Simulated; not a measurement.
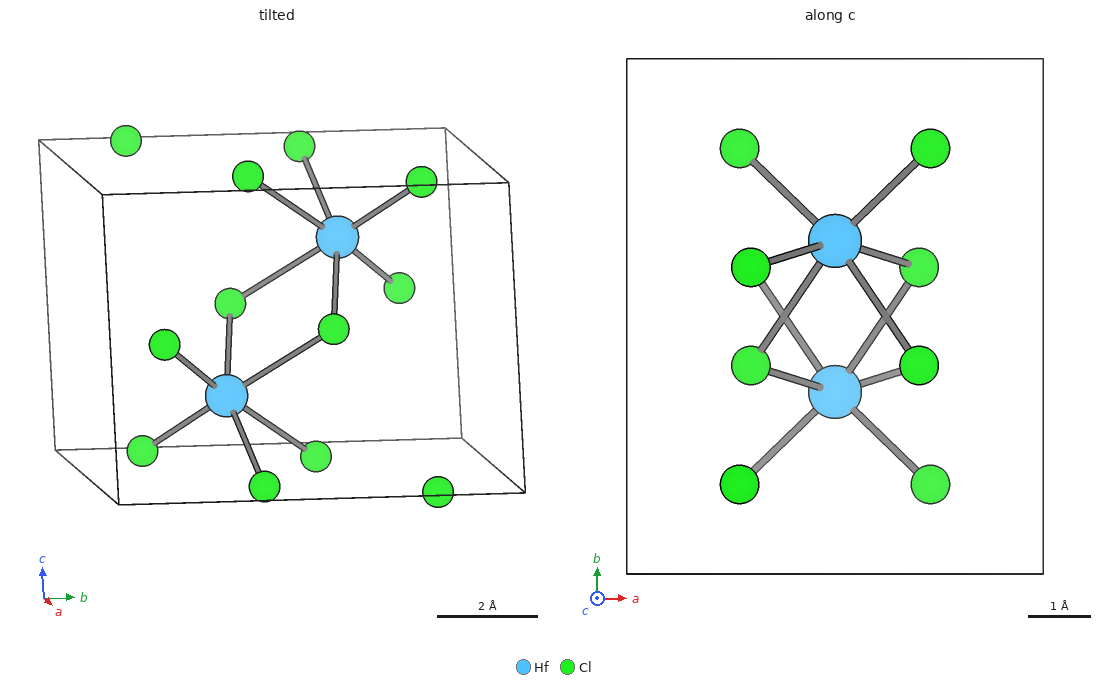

Structure drawing (ball-and-stick), viewed slightly off an axis and along the c axis. One conventional unit cell is outlined, and atoms on its boundary appear in each equivalent place. Cell: a = 7.04 Å, b = 8.33 Å, c = 6.31 Å, α = 90.00°, β = 106.82°, γ = 90.00°.

Origin of the cell: a structure as deposited in the Crystallography Open Database. Earlier steps of the study may have refined or changed the cell and positions. It went into a calculation with the program.

Q: Give a description of the structure.

A: The solid is HfCl₄. The atoms follow space group P2/c (No. 13); the Bravais lattice is primitive monoclinic. Counting shared atoms by their share gives 2 Hf, 8 Cl, or 10 atoms. Each Hf atom is coordinated by six Cl in a distorted octahedral arrangement at about 2.3 to 2.7 Å. Cl takes two kinds of site: 4g with two Hf in a bent arrangement at about 2.5 to 2.7 Å; 4g with one Hf at about 2.3 Å. The bonds build HfCl4 chains along [001].

The calculation used DFT PBE, scalar-relativistic, plane waves, PAW, with 420 eV cutoff, k-points about 0.26 Å⁻¹ apart, Gaussian smearing of 0.02 eV, no spin polarisation.

Q: What does the calculation say: metal or gapped?

A: An insulator at this level, with a gap of 4.19 eV, indirect.

Q: Predict the Bader charges.

A: Hf +2.36 e; Cl -0.63 to -0.55 e.

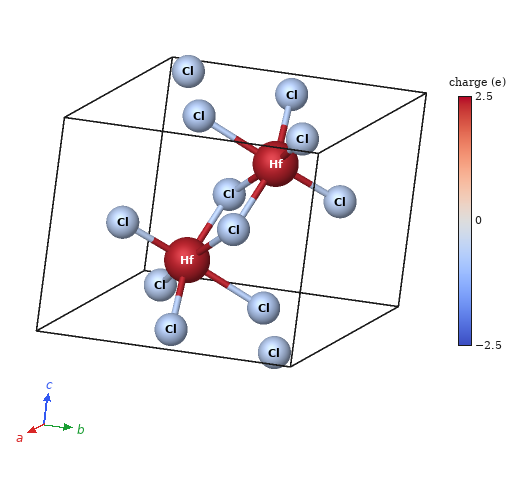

The atoms coloured by those charges. The run's cell of 10 atoms is drawn, so axes and origin can differ from the first picture.

Q: Is the structure relaxed at this level of theory?

A: Yes. All forces vanish to within 0.01 eV/Å. The pressure is 0.0 GPa, close to zero.

Timing: the PBE single point behind this (10 atoms in its input) took 4.4 min of wall time on one thread of Intel Xeon Platinum 8488C (Sapphire Rapids), with a peak memory of 2.1 GiB. The command was `dft run input.yaml --threads 1 --pin off --max-ram 2560MiB --backend cpu --events-out ev --progress --plain --runs-dir out`. The host was shared, and the program was a development build.
